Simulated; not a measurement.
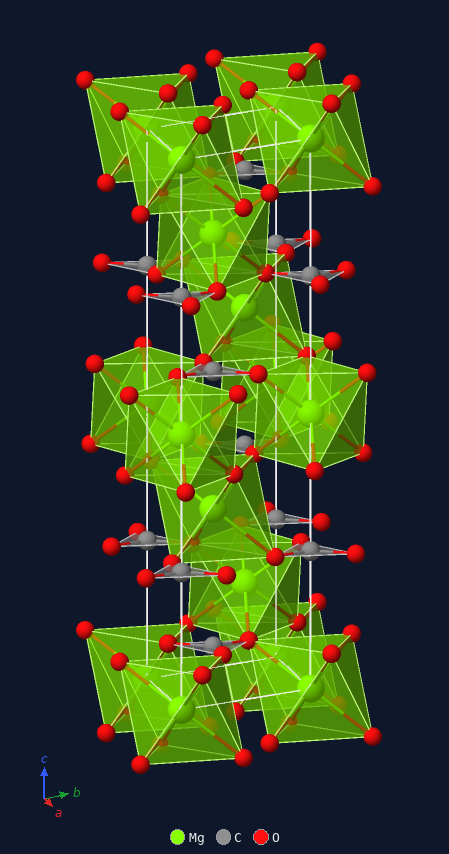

Crystal structure, polyhedral style, seen slightly off an axis. The wireframe shows the conventional unit cell. Some neighbours outside the box are added.

MgCO3, space group R-3c (No. 167), a = 4.687 Å, b = 4.687 Å, c = 15.222 Å, α = 90.00°, β = 90.00°, γ = 120.00°. The initial geometry was a structure as deposited in the Crystallography Open Database. Earlier steps of the study may have refined or changed the cell and positions. The program was used for an electronic-structure calculation on it.

This one geometry was computed with an electronic-structure code (DFT, plane waves, PAW) at three levels of theory: PBE, LDA and r2SCAN.

### Which level gives the highest pressure at this volume, and what does that say about its equilibrium volume?

Highest: PBE (0.0 GPa), which points to the largest equilibrium volume. Lowest, with the smallest volume: LDA (-9.9 GPa). Levels within 0.5 GPa of each other can't be told apart.

### How does the band gap change with the level of theory?

LDA: a gap of 4.84 eV, indirect; PBE: a gap of 5.02 eV, indirect; r2SCAN: a gap of 5.72 eV, indirect.

### Collect the results in a table.

| level | cutoff (eV) | k-mesh of the run's cell | gap (eV) | pressure (GPa) |
| --- | --- | --- | --- | --- |
| PBE | 420 | 6×6×6 | 5.02 | 0.0 |
| LDA | 420 | 6×6×6 | 4.84 | -9.9 |
| r2SCAN | 500 | 6×6×6 | 5.72 | -5.6 |

Gaps are taken on the k-mesh, the band path or extra points of each run.

Wall-clock times with 10 atoms in the input: LDA single point, 50 s; PBE single point, 50 s; r2SCAN single point, 67 s. They ran on 2 threads of Arm Neoverse V2. Launch command: `dft run input.yaml --threads 2 --pin off --max-ram 5120MiB --backend cpu --events-out ev --progress --plain --runs-dir out`. The times give a sense of scale, and aren't a controlled comparison. The hosts were shared with other jobs. The program was a development build.
